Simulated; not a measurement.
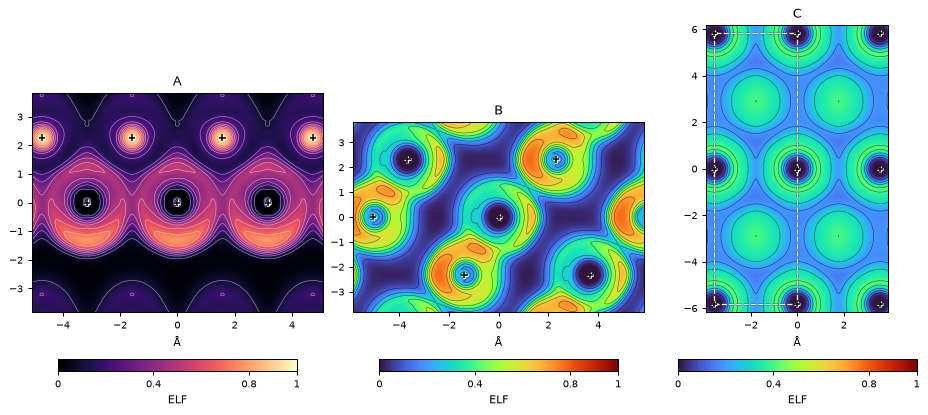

The electron localisation function of 3 systems, each on a plane through atoms (crosses mark nuclei in the plane).

The calculation used an electronic-structure code, Kohn-Sham DFT of a periodic cell, r2SCAN, built-in PAW.

System 1: SbAs, the (110) plane of the conventional cell. Space group R3m; a cell that goes back to a database of computed crystals (as listed there, or changed since), not necessarily the ambient phase; computed pressure about 3 GPa in this cell.

System 2: Pb, the (100) plane of the conventional cell. Space group P6₃/mmc; a cell that goes back to a database of computed crystals (as listed there, or changed since), not necessarily the ambient phase.

```yaml
crystal:
  lattice:
    - [3.57074, 0.00000, 0.00000]
    - [-1.78537, 3.09236, 0.00000]
    - [0.00000, 0.00000, 11.64651]
  atoms:
    - { symbol: Pb, position: [0.66667, 0.33333, 0.75000] }
    - { symbol: Pb, position: [0.00000, 0.00000, 0.50000] }
    - { symbol: Pb, position: [0.33333, 0.66667, 0.25000] }
    - { symbol: Pb, position: [0.00000, 0.00000, 0.00000] }
```

System 3: CuTe, the (010) plane of the conventional cell. Space group Pmmn.

```
Te Cu
1.0
     3.15500    0.00000    0.00000
     0.00000    4.09200    0.00000
     0.00000    0.00000    6.95600
Te Cu
2 2
Direct
  0.50000 0.50000 0.77870
  0.00000 0.00000 0.22130
  0.50000 0.00000 0.54730
  0.00000 0.50000 0.45270
```

Match each panel to its system.

Panel A is system 3, CuTe: the plane holds Te and Cu. Te–Te (3.15 Å): the ELF peaks at about 0.50 in the valence shell of Te, 1.3 Å from its nucleus, and is about 0.45 at the midpoint. Panel B is system 1, SbAs: the plane holds Sb and As. Sb–As (2.69 Å): the ELF peaks at about 0.75 between the atoms. Panel C is system 2, Pb: the plane holds Pb. Pb–Pb (3.57 Å): the ELF is about 0.20 at the midpoint (no localised pair shows between them).

Wall-clock times: r2SCAN single point (2 runs, 2 to 4 atoms), 17 to 18 s each; r2SCAN band structure (4 atoms), 58 s. They ran on 2 threads of Intel Xeon at 2.5 GHz (Skylake/Cascade Lake). Launch command: `dft run input.yaml --threads 2 --pin off --max-ram 5632MiB --backend cpu --events-out ev --progress --plain --runs-dir out`. This isn't a like-for-like benchmark. The hosts were shared with other jobs. The program was a development build.
